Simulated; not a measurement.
System: CdH₂O₂, space group P-3m1 (No. 164).

The given structure:
```
CELL_PARAMETERS angstrom
3.51553 0.00000 0.00000
-1.75776 3.04453 0.00000
0.00000 0.00000 4.64298
ATOMIC_POSITIONS crystal
Cd 0.00000 0.00000 0.00000
H 0.66667 0.33333 0.55096
H 0.33333 0.66667 0.44904
O 0.66667 0.33333 0.75937
O 0.33333 0.66667 0.24063
```

Computed with an electronic-structure code: homogeneous strain of a crystal along one Voigt pattern with engineering shear, fractional coordinates fixed, by plane-wave density functional theory with PAW datasets, free energies less that of the undisturbed cell, pressure positive in compression; scalar-relativistic. Level: PBE with D3(BJ), no spin polarisation.

- wave cutoff: 420 eV
- k mesh: 9×9×6
- occupations: Gaussian
- smearing width: 0.05 eV
- k shift: (0, 0, 0) (mesh steps)
- start: as given
- strain pattern: (1, -1, 0, 0, 0, 0) (xx yy zz yz xz xy with engineering shear)

Describe the result: the energy change, tensile stress summed over the strain pattern, pressure and gap on the k mesh against strain. The strain takes the values −0.1500, −0.1125, −0.0750, −0.0375, 0.0000, 0.0375, 0.0750, 0.1125, 0.1312, 0.1500.

The energy rises on both sides of the starting structure, which is therefore the lowest of these points. The energy change is 111 meV/atom at strain −0.1500 and 97 meV/atom at 0.1500; the lowest computed point is at strain 0.0000 (0 meV/atom), in a single well. The tensile stress summed over the strain pattern rises from −23.4 GPa at strain −0.1500 to 19.0 GPa at 0.1500, and changes sign near 0.000. The pressure goes from 6.361 GPa at strain −0.1500 to 7.344 GPa at 0.1500, not monotonically, with a low of 1.341 GPa at 0.0000. The gap on the k mesh stays open and runs from 1.230 eV at strain −0.1500 to 1.744 eV at 0.1500, with its largest value, 1.766 eV, at 0.0000.

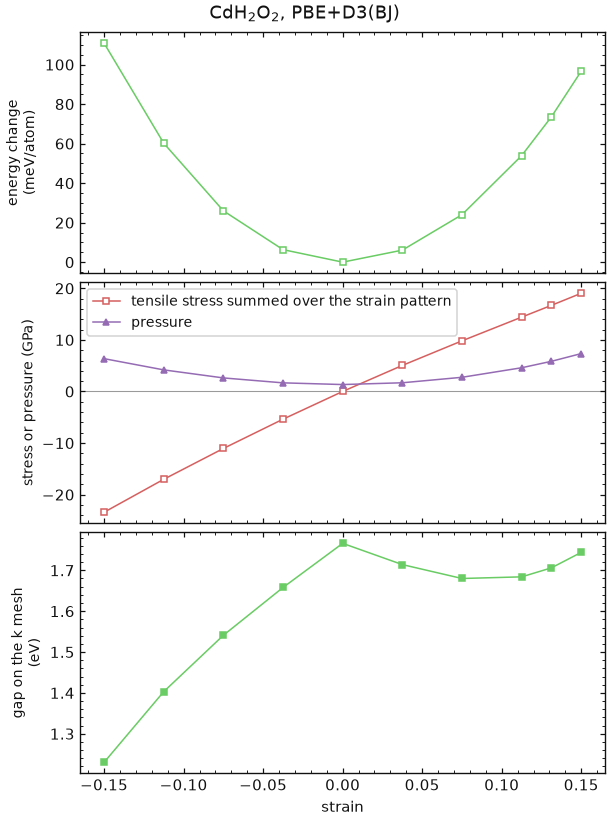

Note: odd k mesh can miss points on the zone edge; reference crystal is not relaxed.

Time and hardware: 10 of the runs behind this (PBE+D3(BJ) single point; inputs of 5 atoms) took 2.8 to 6.4 s of wall time each (median 6.1 s), on one thread (processor not recorded). The program was a development build.
